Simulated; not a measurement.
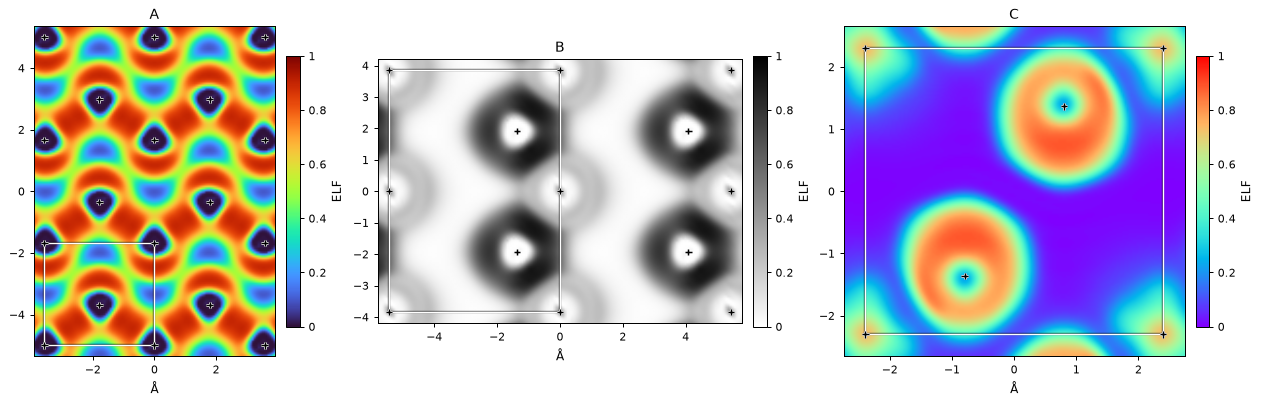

The ELF of 3 systems, each on a plane through atoms (crosses mark nuclei in the plane).

Theory: DFT r2SCAN, scalar-relativistic, plane waves, PAW.

System 1: NiO₂, the (010) plane of the standardised cell. Space group P-1; a structure from a database of computed crystals, not necessarily the ambient phase; changed on purpose from its base cell (strain +0.0125 x Voigt [0, 0, 0, 0, 0, 1], atoms carried along); computed without spin polarisation.

```
CELL_PARAMETERS angstrom
4.14933 -2.37826 0.00000
-1.40315 -2.41297 0.00000
0.00000 0.00000 -4.60700
ATOMIC_POSITIONS crystal
Ni 0.50000 0.50000 0.50000
Ni 0.00000 0.00000 0.50000
O 0.16667 0.50000 0.29610
O 0.66667 0.00000 0.29610
O 0.83333 0.50000 0.70390
O 0.33333 0.00000 0.70390
```

System 2: GaP, the (011) plane of the conventional cell. Space group F-43m.

```xyz
8
Lattice="5.4505 0.0000 0.0000 0.0000 0.0000 -5.4505 0.0000 5.4505 0.0000" Properties=species:S:1:pos:R:3 pbc="T T T"
Ga    2.7252    0.0000   -2.7252
Ga    0.0000    2.7252   -2.7252
Ga    0.0000    0.0000    0.0000
Ga    2.7252    2.7252    0.0000
P     4.0879    1.3626   -4.0879
P     1.3626    4.0879   -4.0879
P     1.3626    1.3626   -1.3626
P     4.0879    4.0879   -1.3626
```

System 3: P, the (010) plane of the conventional cell. Space group Imma; a cell that goes back to a database of computed crystals (as listed there, or changed since), not necessarily the ambient phase; not relaxed (largest force 0.9 eV/Å).

```
P
1.0
     3.57134    0.00000    0.00000
     0.00000    5.31035    0.00000
     0.00000    0.00000    3.33612
P
4
Direct
  0.00000 0.25000 0.05331
  0.50000 0.75000 0.55331
  0.50000 0.25000 0.44669
  0.00000 0.75000 0.94669
```

Match each panel to its system.

Panel A is system 3, P: the plane holds P. P–P (2.22 Å): the ELF peaks at about 0.90 between the atoms. Panel B is system 2, GaP: the plane holds Ga and P. Ga–P (2.36 Å): the ELF peaks at about 0.90 in the valence shell of P, 0.8 Å from its nucleus, and is about 0.80 at the midpoint. Panel C is system 1, NiO₂: the plane holds Ni and O. Ni–O (1.85 Å): the ELF peaks at about 0.85 in the valence shell of O, 0.6 Å from its nucleus, and is about 0.30 at the midpoint.

Timing: 3 timed runs behind this (r2SCAN single point; inputs of 2 to 3 atoms) took 10 s to 2.3 min of wall time each, on one thread of AMD EPYC (Zen 3) or Intel Xeon Platinum 8259CL (Skylake/Cascade Lake). Launch command: `dft run input.yaml --threads 1 --pin off --max-ram 2560MiB --backend cpu --events-out ev --progress --plain --runs-dir out`. The hosts were shared, so the times are rough. The program was a development build.
